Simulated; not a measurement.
Consider Sn8SO15 (cell with a defect).

```
CELL_PARAMETERS angstrom
-4.82719 -4.82719 0.00000
-4.82719 4.82719 0.00000
4.82719 0.00000 -6.47630
ATOMIC_POSITIONS crystal
Sn 0.10229 0.59557 0.24963
Sn 0.87499 0.38240 0.74941
Sn 0.62209 0.12713 0.24962
Sn 0.37520 0.88261 0.74983
Sn 0.74053 0.74524 0.49637
Sn 0.49378 0.49849 0.00287
Sn 0.25560 0.27553 0.51801
Sn 0.98721 0.00715 0.98124
S 0.21062 0.91790 0.24962
O 0.88547 0.68566 0.74833
O 0.63746 0.43258 0.24962
O 0.38676 0.18695 0.75091
O 0.10162 0.30892 0.24962
O 0.84778 0.06793 0.73518
O 0.63091 0.81929 0.24962
O 0.36222 0.58237 0.76406
O 0.44003 0.71984 0.50320
O 0.18645 0.46626 0.99604
O 0.94262 0.24570 0.49989
O 0.69235 0.99543 0.99936
O 0.05243 0.75393 0.50607
O 0.79598 0.49748 0.99318
O 0.56237 0.28712 0.50557
O 0.30643 0.03117 0.99368
```

Level of theory: DFT PBE, scalar-relativistic, plane waves, PAW.

**What will maps of the valence pseudo-density and electron localisation function show?**

Sn–O (1.96 Å): ρ at the midpoint is about 0.83 e/Å³; the ELF peaks at about 0.80 in the valence shell of O, 0.6 Å from its nucleus, and is about 0.25 at the midpoint; no localised pair shows between them.
Sn–S (2.32 Å): the density is about 0.67 e/Å³ at the midpoint; the ELF peaks at about 0.90 in the valence shell of S, 0.8 Å from its nucleus, and is about 0.55 at the midpoint.
Sn–O (2.09 Å): ρ is about 0.62 e/Å³ halfway; the ELF peaks at about 0.85 in the valence shell of O, 0.6 Å from its nucleus, and is about 0.25 at the midpoint; no shared electron pair shows on this line.

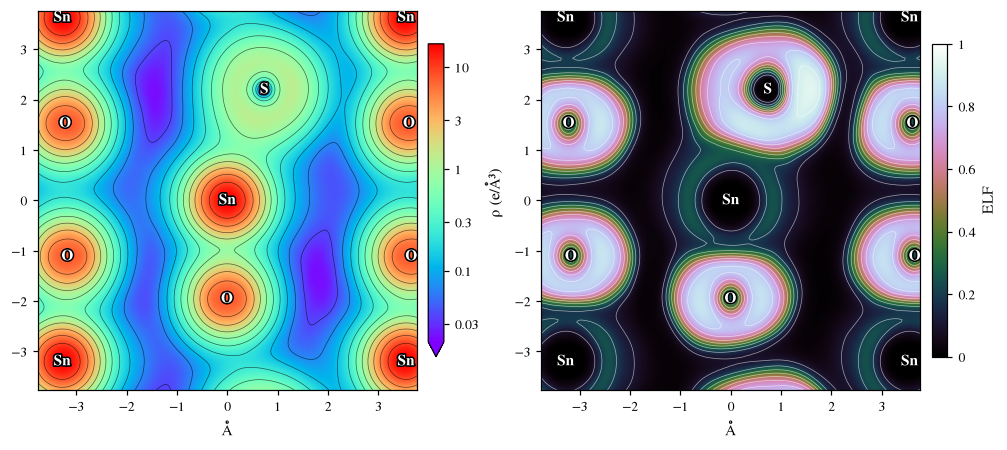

Computed valence pseudo-density and electron localisation function on the (001) plane of the calculation cell, in this order. 

In a PAW calculation such maps are meaningful between the atoms, not at the nuclei.

The PBE relaxation behind this (24 atoms in its input) needed 3.8 min (wall time) on 4 threads of Arm Neoverse V2, with a peak memory of 1.3 GiB. Command: `dft run input.yaml --threads 4 --pin off --max-ram 10240MiB --backend cpu --events-out ev --progress --plain --runs-dir out`. The host was shared, and the program was a development build.
